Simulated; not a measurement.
CoO2: single-point calculation (part 2 of 3)

CoO2 (3 atoms in the cell); DFT PBE+U, scalar-relativistic, plane waves, PAW, Ueff = 8 eV on Co atom 1 d, spin-polarised; cutoff 420 eV, 8×8×5 k-mesh, Gaussian smearing of 0.05 eV, collinear spins. The structure derives from an entry of the Crystallography Open Database. It belongs to a series of runs on one base structure; here: site moments held.

Geometry of the input (Å; fractional positions):
```
2.8208  0.0000  0.0000
-1.4104  2.4429  0.0000
0.0000  0.0000  4.2403
Co 0.0000  0.0000  0.0000
O  0.3333  0.6667  0.2000
O  0.6667  0.3333  0.8000
```

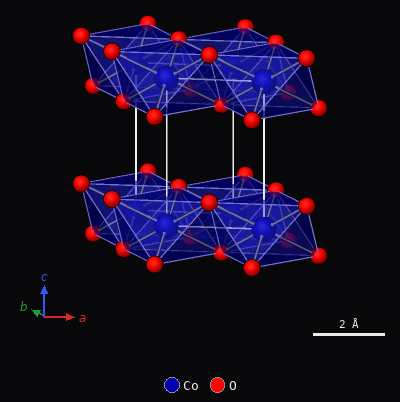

*The structure (polyhedral view of the cell of the calculation, seen slightly off an axis; polyhedra are completed across the faces of the cell).*

## Log, continued
```
SCF iter   1: F=-6247.186158 eV  HF=-6249.748969 eV  |F-HF|=2.56e0  |Δ(HF+E_count)|=         —  Δρ=2.42e-1 (↑1.60e-1 ↓2.42e-1)  dr2=5.51e0  dr2_m=9.75e0  M=5.000 μB ∫|m|=5.000 μB  β_m=0.30  ethr=3.10e-3  ⟨swp⟩=5.8  Hψ=7159  notcnv=0
preconditioner: auto → none  [insulator: Δε(μ)=0.654 eV  Ē_g=16.327 eV  σ=0.050 eV  W_gap=1.00  n_scr=8 (ndim 8)  ℏωp=31.5 eV  f_vac=0.066  D(μ)=0.00/eV (n_scr^D=0)  ε∞_Penn≈4.7]
SCF iter   2: F=-6192.642242 eV  HF=-6252.022833 eV  |F-HF|=5.94e1  |Δ(HF+E_count)|=    2.27e0  Δρ=4.07e-1 (↑1.55e-1 ↓4.07e-1)  dr2=6.39e1  dr2_m=6.99e0  M=0.936 μB ∫|m|=1.413 μB  β_m=0.16  ethr=3.10e-3  ⟨swp⟩=3.0  Hψ=3598  notcnv=0  defer=119  recentre
SCF iter   3: F=-6245.380097 eV  HF=-6249.598265 eV  |F-HF|=4.22e0  |Δ(HF+E_count)|=    2.42e0  Δρ=2.37e-1 (↑1.21e-1 ↓2.37e-1)  dr2=6.71e0  dr2_m=7.53e0  M=5.000 μB ∫|m|=5.000 μB  β_m=0.05  ethr=3.10e-3  ⟨swp⟩=3.1  Hψ=3414  notcnv=0  defer=107
SCF iter   4: F=-6247.768566 eV  HF=-6248.719135 eV  |F-HF|=9.51e-1  |Δ(HF+E_count)|=   8.79e-1  Δρ=1.76e-1 (↑1.11e-1 ↓1.76e-1)  dr2=2.49e0  dr2_m=5.07e0  M=4.981 μB ∫|m|=4.981 μB  β_m=0.34  ethr=3.10e-3  ⟨swp⟩=2.0  Hψ=2566  notcnv=0  defer=115
SCF iter   5: F=-6243.903702 eV  HF=-6249.402242 eV  |F-HF|=5.50e0  |Δ(HF+E_count)|=   6.83e-1  Δρ=1.87e-1 (↑6.75e-2 ↓1.87e-1)  dr2=6.87e0  dr2_m=3.25e0  M=5.000 μB ∫|m|=5.000 μB  β_m=0.54  ethr=3.10e-3  ⟨swp⟩=2.6  Hψ=2728  notcnv=0  defer=115
SCF iter   6: F=-6246.886931 eV  HF=-6248.809822 eV  |F-HF|=1.92e0  |Δ(HF+E_count)|=   5.92e-1  Δρ=9.89e-2 (↑3.82e-2 ↓9.89e-2)  dr2=2.31e0  dr2_m=8.24e-1  M=4.939 μB ∫|m|=4.939 μB  β_m=0.64  ethr=3.10e-3  ⟨swp⟩=2.0  Hψ=2429  notcnv=0  defer=112
SCF iter   7: F=-6247.192590 eV  HF=-6248.781927 eV  |F-HF|=1.59e0  |Δ(HF+E_count)|=   2.79e-2  Δρ=8.96e-2 (↑3.59e-2 ↓8.96e-2)  dr2=1.90e0  dr2_m=6.93e-1  M=4.924 μB ∫|m|=4.924 μB  β_m=0.82  ethr=3.10e-3  ⟨swp⟩=1.0  Hψ=1675  notcnv=0  defer=112
SCF iter   8: F=-6247.509317 eV  HF=-6248.767356 eV  |F-HF|=1.26e0  |Δ(HF+E_count)|=   1.46e-2  Δρ=7.95e-2 (↑3.08e-2 ↓7.95e-2)  dr2=1.49e0  dr2_m=5.40e-1  M=4.897 μB ∫|m|=4.897 μB  β_m=0.91  ethr=3.10e-3  ⟨swp⟩=1.0  Hψ=1488  notcnv=0  defer=112
SCF iter   9: F=-6248.016034 eV  HF=-6248.740991 eV  |F-HF|=7.25e-1  |Δ(HF+E_count)|=   2.64e-2  Δρ=5.99e-2 (↑2.43e-2 ↓5.99e-2)  dr2=8.61e-1  dr2_m=3.09e-1  M=4.816 μB ∫|m|=4.816 μB  β_m=0.49  ethr=3.10e-3  ⟨swp⟩=1.3  Hψ=1561  notcnv=0  defer=110
Mixer restart at iter 9: flushing history
SCF iter  10: F=-6248.636066 eV  HF=-6249.010945 eV  |F-HF|=3.75e-1  |Δ(HF+E_count)|=         —  Δρ=1.46e-1 (↑4.91e-2 ↓1.46e-1)  dr2=5.20e0  dr2_m=1.70e0  M=3.421 μB ∫|m|=3.424 μB  β_m=0.91  ethr=2.97e-3  ⟨swp⟩=2.8  Hψ=2451  notcnv=0  defer=110
SCF iter  11: F=-6214.011322 eV  HF=-6264.157312 eV  |F-HF|=5.01e1  |Δ(HF+E_count)|=    1.51e1  Δρ=3.76e-1 (↑1.52e-1 ↓3.76e-1)  dr2=5.60e1  dr2_m=4.61e0  M=5.000 μB ∫|m|=5.000 μB  β_m=0.15  ethr=2.97e-3  ⟨swp⟩=4.2  Hψ=4694  notcnv=0  defer=73  recentre
SCF iter  12: F=-6246.962297 eV  HF=-6249.786003 eV  |F-HF|=2.82e0  |Δ(HF+E_count)|=    1.44e1  Δρ=1.77e-1 (↑6.01e-2 ↓1.77e-1)  dr2=7.68e0  dr2_m=2.49e0  M=3.040 μB ∫|m|=3.051 μB  β_m=0.07  ethr=2.97e-3  ⟨swp⟩=4.0  Hψ=4933  notcnv=0  defer=116
SCF iter  13: F=-6245.794465 eV  HF=-6249.980368 eV  |F-HF|=4.19e0  |Δ(HF+E_count)|=   1.94e-1  Δρ=1.38e-1 (↑3.84e-2 ↓1.38e-1)  dr2=5.21e0  dr2_m=1.22e0  M=5.000 μB ∫|m|=5.000 μB  β_m=0.13  ethr=2.97e-3  ⟨swp⟩=3.0  Hψ=3523  notcnv=0  defer=83
SCF iter  14: F=-6250.090733 eV  HF=-6250.331097 eV  |F-HF|=2.40e-1  |Δ(HF+E_count)|=   3.51e-1  Δρ=5.74e-2 (↑1.66e-2 ↓5.74e-2)  dr2=8.94e-1  dr2_m=1.84e-1  M=4.280 μB ∫|m|=4.280 μB  β_m=0.16  ethr=2.97e-3  ⟨swp⟩=1.6  Hψ=2330  notcnv=0  defer=80
SCF iter  15: F=-6251.665694 eV  HF=-6251.105746 eV  |F-HF|=5.60e-1  |Δ(HF+E_count)|=   7.75e-1  Δρ=3.79e-2 (↑1.46e-2 ↓3.79e-2)  dr2=1.73e-1  dr2_m=9.32e-2  M=3.533 μB ∫|m|=3.539 μB  β_m=0.18  ethr=2.97e-3  ⟨swp⟩=2.1  Hψ=1905  notcnv=0  defer=84
SCF iter  16: F=-6251.936261 eV  HF=-6251.510033 eV  |F-HF|=4.26e-1  |Δ(HF+E_count)|=   4.04e-1  Δρ=5.29e-2 (↑2.18e-2 ↓5.29e-2)  dr2=3.87e-1  dr2_m=2.44e-1  M=3.095 μB ∫|m|=3.123 μB  β_m=0.20  ethr=5.95e-4  ⟨swp⟩=2.1  Hψ=2508  notcnv=0  defer=110
SCF iter  17: F=-6252.445767 eV  HF=-6251.978741 eV  |F-HF|=4.67e-1  |Δ(HF+E_count)|=   4.69e-1  Δρ=3.34e-2 (↑2.13e-2 ↓3.34e-2)  dr2=8.04e-2  dr2_m=1.38e-1  M=3.002 μB ∫|m|=3.065 μB  β_m=0.27  ethr=5.95e-4  ⟨swp⟩=2.0  Hψ=2394  notcnv=0  defer=110
SCF iter  18: F=-6252.454348 eV  HF=-6252.527981 eV  |F-HF|=7.36e-2  |Δ(HF+E_count)|=   5.49e-1  Δρ=1.72e-2 (↑9.78e-3 ↓1.72e-2)  dr2=1.37e-1  dr2_m=1.21e-2  M=3.000 μB ∫|m|=3.056 μB  β_m=0.45  ethr=2.77e-4  ⟨swp⟩=2.9  Hψ=3227  notcnv=0  defer=114
SCF iter  19: F=-6252.534213 eV  HF=-6252.421370 eV  |F-HF|=1.13e-1  |Δ(HF+E_count)|=   1.07e-1  Δρ=1.50e-2 (↑1.02e-2 ↓1.50e-2)  dr2=1.61e-2  dr2_m=2.81e-2  M=3.000 μB ∫|m|=3.083 μB  β_m=0.56  ethr=2.77e-4  ⟨swp⟩=2.8  Hψ=3181  notcnv=0  defer=117
SCF iter  20: F=-6252.551322 eV  HF=-6252.551851 eV  |F-HF|=5.29e-4  |Δ(HF+E_count)|=   1.30e-1  Δρ=4.43e-3 (↑1.46e-3 ↓4.43e-3)  dr2=3.51e-3  dr2_m=1.83e-3  M=3.000 μB ∫|m|=3.087 μB  β_m=0.73  ethr=5.56e-5  ⟨swp⟩=2.3  Hψ=3073  notcnv=0  defer=117
SCF iter  21: F=-6252.553195 eV  HF=-6252.545466 eV  |F-HF|=7.73e-3  |Δ(HF+E_count)|=   6.39e-3  Δρ=5.11e-3 (↑3.34e-3 ↓5.11e-3)  dr2=1.60e-3  dr2_m=3.70e-3  M=3.000 μB ∫|m|=3.094 μB  β_m=0.81  ethr=1.21e-5  ⟨swp⟩=2.0  Hψ=2725  notcnv=0  defer=117
SCF iter  22: F=-6252.555307 eV  HF=-6252.555669 eV  |F-HF|=3.62e-4  |Δ(HF+E_count)|=   1.02e-2  Δρ=2.43e-3 (↑1.29e-3 ↓2.43e-3)  dr2=8.72e-4  dr2_m=7.03e-4  M=3.000 μB ∫|m|=3.102 μB  β_m=0.83  ethr=5.51e-6  ⟨swp⟩=2.6  Hψ=2629  notcnv=0  defer=117
SCF iter  23: F=-6252.555009 eV  HF=-6252.555670 eV  |F-HF|=6.61e-4  |Δ(HF+E_count)|=   7.65e-7  Δρ=2.54e-3 (↑1.05e-3 ↓2.54e-3)  dr2=1.20e-3  dr2_m=6.41e-4  M=3.000 μB ∫|m|=3.103 μB  β_m=0.92  ethr=3.01e-6  ⟨swp⟩=1.2  Hψ=1850  notcnv=0  defer=117
SCF iter  24: F=-6252.557059 eV  HF=-6252.557079 eV  |F-HF|=2.05e-5  |Δ(HF+E_count)|=   1.41e-3  Δρ=4.02e-4 (↑4.02e-4 ↓2.01e-4)  dr2=3.85e-5  dr2_m=8.44e-6  M=3.000 μB ∫|m|=3.109 μB  β_m=0.93  ethr=3.01e-6  ⟨swp⟩=1.7  Hψ=1759  notcnv=0  defer=117
SCF iter  25: F=-6252.556833 eV  HF=-6252.556996 eV  |F-HF|=1.63e-4  |Δ(HF+E_count)|=   8.27e-5  Δρ=7.07e-4 (↑2.90e-4 ↓7.07e-4)  dr2=1.88e-4  dr2_m=1.31e-5  M=3.000 μB ∫|m|=3.110 μB  β_m=0.93  ethr=1.33e-7  ⟨swp⟩=2.0  Hψ=2656  notcnv=0  defer=117
SCF iter  26: F=-6252.556841 eV  HF=-6252.556845 eV  |F-HF|=4.04e-6  |Δ(HF+E_count)|=   1.52e-4  Δρ=1.07e-4 (↑1.07e-4 ↓7.00e-5)  dr2=4.65e-6  dr2_m=2.47e-7  M=3.000 μB ∫|m|=3.109 μB  β_m=0.92  ethr=1.33e-7  ⟨swp⟩=2.0  Hψ=2637  notcnv=0  defer=117
SCF iter  27: F=-6252.556776 eV  HF=-6252.556776 eV  |F-HF|=2.70e-7  |Δ(HF+E_count)|=   6.85e-5  Δρ=2.21e-5 (↑1.85e-5 ↓2.21e-5)  dr2=3.03e-7  dr2_m=7.94e-9  M=3.000 μB ∫|m|=3.109 μB  β_m=0.92  ethr=1.60e-8  ⟨swp⟩=2.5  Hψ=2481  notcnv=0  defer=117
SCF iter  28: F=-6252.556773 eV  HF=-6252.556773 eV  |F-HF|=5.13e-8  |Δ(HF+E_count)|=   3.30e-6  Δρ=1.15e-5 (↑6.03e-6 ↓1.15e-5)  dr2=6.19e-8  dr2_m=2.75e-9  M=3.000 μB ∫|m|=3.110 μB  ethr=3.45e-10  ⟨swp⟩=6.5  Hψ=7428  notcnv=0
Constraint outer step 1 at iter 28: max|Δm| = 8.10e-2 μB  λ_eff = 1.000 eV/μB²  [c0 t0: gradient δμ = -1.619e-1 eV/μB]
Mixer restart at iter 28: flushing history
SCF iter  29: F=-6252.559019 eV  HF=-6252.559247 eV  |F-HF|=2.29e-4  |Δ(HF+E_count)|=         —  Δρ=5.01e-3 (↑2.43e-3 ↓5.01e-3)  dr2=1.85e-3  dr2_m=3.67e-3  M=3.000 μB ∫|m|=3.133 μB  β_m=0.92  ethr=2.13e-10  ⟨swp⟩=5.4  Hψ=5791  notcnv=0
SCF iter  30: F=-6252.533868 eV  HF=-6252.554698 eV  |F-HF|=2.08e-2  |Δ(HF+E_count)|=   4.55e-3  Δρ=6.32e-3 (↑4.14e-3 ↓6.32e-3)  dr2=2.28e-2  dr2_m=3.75e-4  M=3.000 μB ∫|m|=3.117 μB  β_m=0.28  ethr=6.38e-6  ⟨swp⟩=2.2  Hψ=3281  notcnv=0  defer=3  recentre
SCF iter  31: F=-6252.553903 eV  HF=-6252.557183 eV  |F-HF|=3.28e-3  |Δ(HF+E_count)|=   2.48e-3  Δρ=5.30e-3 (↑6.95e-4 ↓5.30e-3)  dr2=4.88e-3  dr2_m=2.37e-3  M=3.000 μB ∫|m|=3.136 μB  β_m=0.22  ethr=6.38e-6  ⟨swp⟩=2.1  Hψ=3414  notcnv=0  defer=49
SCF iter  32: F=-6252.554086 eV  HF=-6252.553912 eV  |F-HF|=1.74e-4  |Δ(HF+E_count)|=   3.27e-3  Δρ=1.48e-3 (↑1.48e-3 ↓1.41e-3)  dr2=8.80e-6  dr2_m=5.55e-4  M=3.000 μB ∫|m|=3.130 μB  β_m=0.43  ethr=6.38e-6  ⟨swp⟩=2.1  Hψ=2483  notcnv=0  defer=48
SCF iter  33: F=-6252.550400 eV  HF=-6252.550399 eV  |F-HF|=1.79e-6  |Δ(HF+E_count)|=   3.51e-3  Δρ=7.65e-5 (↑6.20e-5 ↓7.65e-5)  dr2=1.97e-7  dr2_m=1.15e-6  M=3.000 μB ∫|m|=3.131 μB  β_m=0.72  ethr=3.03e-8  ⟨swp⟩=2.5  Hψ=2916  notcnv=0  defer=48
SCF iter  34: F=-6252.550389 eV  HF=-6252.550389 eV  |F-HF|=1.54e-7  |Δ(HF+E_count)|=   9.60e-6  Δρ=5.80e-5 (↑3.29e-5 ↓5.80e-5)  dr2=7.74e-7  dr2_m=3.11e-7  M=3.000 μB ∫|m|=3.131 μB  ethr=6.81e-10  ⟨swp⟩=2.2  Hψ=2638  notcnv=0  defer=48
Constraint outer step 2 at iter 34: max|Δm| = 5.08e-2 μB  λ_eff = 1.000 eV/μB²  [c0 t0: secant δμ = -2.730e-1 eV/μB]
Mixer restart at iter 34: flushing history
SCF iter  35: F=-6252.556661 eV  HF=-6252.557270 eV  |F-HF|=6.10e-4  |Δ(HF+E_count)|=         —  Δρ=8.25e-3 (↑3.99e-3 ↓8.25e-3)  dr2=5.05e-3  dr2_m=9.92e-3  M=3.000 μB ∫|m|=3.172 μB  β_m=0.72  ethr=6.81e-10  ⟨swp⟩=5.2  Hψ=5704  notcnv=0  defer=48
SCF iter  36: F=-6252.516494 eV  HF=-6252.544295 eV  |F-HF|=2.78e-2  |Δ(HF+E_count)|=   1.30e-2  Δρ=6.05e-3 (↑6.05e-3 ↓6.00e-3)  dr2=2.96e-2  dr2_m=9.02e-5  M=3.000 μB ∫|m|=3.150 μB  β_m=0.37  ethr=1.74e-5  ⟨swp⟩=2.0  Hψ=3426  notcnv=0  defer=71
SCF iter  37: F=-6252.540322 eV  HF=-6252.540455 eV  |F-HF|=1.33e-4  |Δ(HF+E_count)|=   3.84e-3  Δρ=2.87e-3 (↑1.08e-3 ↓2.87e-3)  dr2=7.11e-4  dr2_m=1.03e-3  M=3.000 μB ∫|m|=3.170 μB  β_m=0.49  ethr=1.74e-5  ⟨swp⟩=2.0  Hψ=3217  notcnv=0  defer=108
SCF iter  38: F=-6252.535431 eV  HF=-6252.535439 eV  |F-HF|=7.55e-6  |Δ(HF+E_count)|=   5.02e-3  Δρ=9.69e-4 (↑3.47e-4 ↓9.69e-4)  dr2=9.51e-5  dr2_m=1.14e-4  M=3.000 μB ∫|m|=3.169 μB  β_m=0.58  ethr=2.45e-6  ⟨swp⟩=2.0  Hψ=2072  notcnv=0  defer=108
SCF iter  39: F=-6252.533545 eV  HF=-6252.533547 eV  |F-HF|=2.10e-6  |Δ(HF+E_count)|=   1.89e-3  Δρ=2.56e-4 (↑1.01e-4 ↓2.56e-4)  dr2=1.10e-5  dr2_m=6.38e-6  M=3.000 μB ∫|m|=3.169 μB  β_m=0.70  ethr=3.28e-7  ⟨swp⟩=2.2  Hψ=1945  notcnv=0  defer=108
SCF iter  40: F=-6252.533036 eV  HF=-6252.533036 eV  |F-HF|=2.34e-7  |Δ(HF+E_count)|=   5.12e-4  Δρ=3.31e-5 (↑1.41e-5 ↓3.31e-5)  dr2=3.61e-7  dr2_m=5.31e-8  M=3.000 μB ∫|m|=3.169 μB  β_m=0.64  ethr=3.79e-8  ⟨swp⟩=2.6  Hψ=2595  notcnv=0  defer=108
SCF iter  41: F=-6252.532997 eV  HF=-6252.532997 eV  |F-HF|=7.87e-9  |Δ(HF+E_count)|=   3.83e-5  Δρ=4.65e-6 (↑3.31e-6 ↓4.65e-6)  dr2=9.97e-10  dr2_m=3.50e-9  M=3.000 μB ∫|m|=3.169 μB  ethr=3.45e-10  ⟨swp⟩=5.2  Hψ=7299  notcnv=0
SCF 1 converged in 41 iterations: F = -6252.532997 eV  dr2 = 9.97e-10
  greatest PAW one-centre occupation: 1.001 electrons in one spin orbital (limit 2), on the Co atom at site 0 (counted from 0), in its partial waves of l = 1
this state was not tested for a lower state beside it, because a magnetisation constraint still acts at the end of the SCF (magnetization_constraint; see scf.lower_state_search)
SCF converged after 41 iterations
Magnetization: 3.0000 μB (16.0000 up, 13.0000 down)
Absolute magnetization: 3.1766 μB (∫|ρ↑−ρ↓|, with the PAW one-centre terms)
Spin contamination: 0.2222 ħ² per cell (⟨S²⟩ above its minimum at these occupations)
Per-site moments (μB) at R_I (Å): [(2.7190687346411937, 0.7574186091502266), (0.00516404696805643, 0.7574186091502266), (0.005164046968056438, 0.7574186091502266)]
--- Magnetisation constraints (ε_frz = 1.0e-4 eV) ---
  site  kind      target   achieved (μB)  |Δ|max (μB)  g (eV/μB)  λ_eff  esc  ok   flags
  0     per_site  +2.7200  +2.7191        9.31e-4      -4.37e-1   1.000  0    yes
Free energy (F): -6252.532997 eV
Harris-Foulkes:  -6252.532997 eV  (|F-HF|=7.87e-9)
Internal energy: -6252.531412 eV  (E = F + TS)
E sigma→0 (E₀):  -6252.532205 eV
Entropy (-TS):   -0.001586 eV (-0.529 meV/atom)
Fermi energy:    9.297937 eV
```

Time and hardware: the run behind this (3 atoms in its input) took 7.6 s (wall time) on 2 threads of Arm Neoverse V1, with a peak memory of 0.32 GiB. The command was `dft run input.yaml --threads 2 --pin off --max-ram 3072MiB --backend cpu --events-out ev --progress --plain --runs-dir out`. The host was shared, and the program was a development build.
